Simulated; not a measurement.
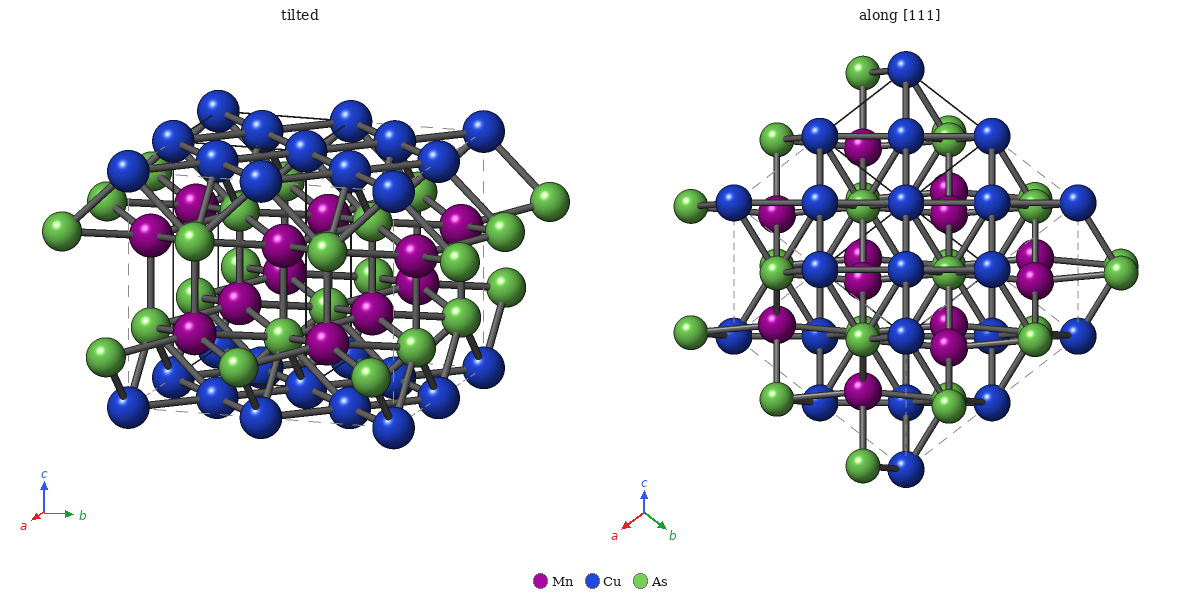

Figure: ball-and-stick view slightly off an axis and along [111]. The conventional unit cell (solid box) is repeated to 2×2×1 cells. Some atoms of the next cells are drawn as well.

What is this?

- It has the composition MnCuAs.
- Space group P4/nmm (No. 129), lattice primitive tetragonal.
- This arrangement goes by the name PbFCl type.
- It has 6 atoms to the cell (2 Mn, 2 Cu, 2 As).
- Mn is linked to five As in a distorted square pyramidal arrangement. Each Cu is bonded to four Cu and four As. Each As atom has five Mn and four Cu around it. Some metal-metal contacts may not be counted.
- The bonds build a three-dimensional framework.

Provenance: a structure listed in the Materials Project. Earlier steps of the study may have refined or changed the cell and positions. The program was used for an electronic-structure calculation on it.

Cost: the PBE single point behind this (6 atoms in its input) took 43 s on one thread of Arm Neoverse V1, with a peak memory of 0.56 GiB. The host was shared with other jobs. The program was a development build.
